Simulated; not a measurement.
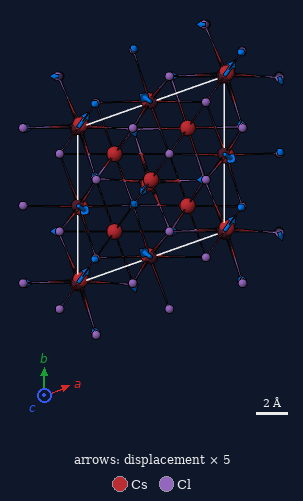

This is a relaxation of a defect cell of composition Cs$_{15}$Cl$_{16}$. The starting structure is drawn faded, the final one solid; blue arrows show the displacements, magnified 5 times.

Style: ball-and-stick. Shown: the cell of the calculation (origin shifted), along the c axis.

Case: Cs vacancy (site a), charge +0, atoms relaxed at the host's cell.

Method: DFT PBE, scalar-relativistic, plane waves, PAW. Settings: plane-wave cutoff 420 eV; k-point mesh 2 × 2 × 2; occupations gaussian; smearing width 0.01 eV; collinear spin; atoms relaxed in a fixed cell; force threshold 0.025 eV/Å; at most 45 steps.

> Which element moves most?

Caesium: up to 0.28 Å, against 0.14 Å for chlorine.

> What happened in the run?

After 3 geometry steps the energy has fallen by 0.346 eV per cell of the calculation. Largest force component: 0.28 eV/Å at the start, 0.012 eV/Å at the end. The largest moves, 0.28 Å, are those of Cs atoms. By element the largest moves are Cs 0.28 Å, Cl 0.14 Å. The lattice vectors keep their values. Near-neighbour distances that change, for instance: Cl–Cs 3.640 → 3.810 Å, Cl–Cs 3.640 → 3.500 Å, Cl–Cs 3.640 → 3.542 Å, Cl–Cs 3.640 → 3.596 Å. The program noted that the starting moments weren't kept. The run took 5.7 min on 4 threads of Arm Neoverse V1, with other jobs on the host, peak memory 4.7 GiB.
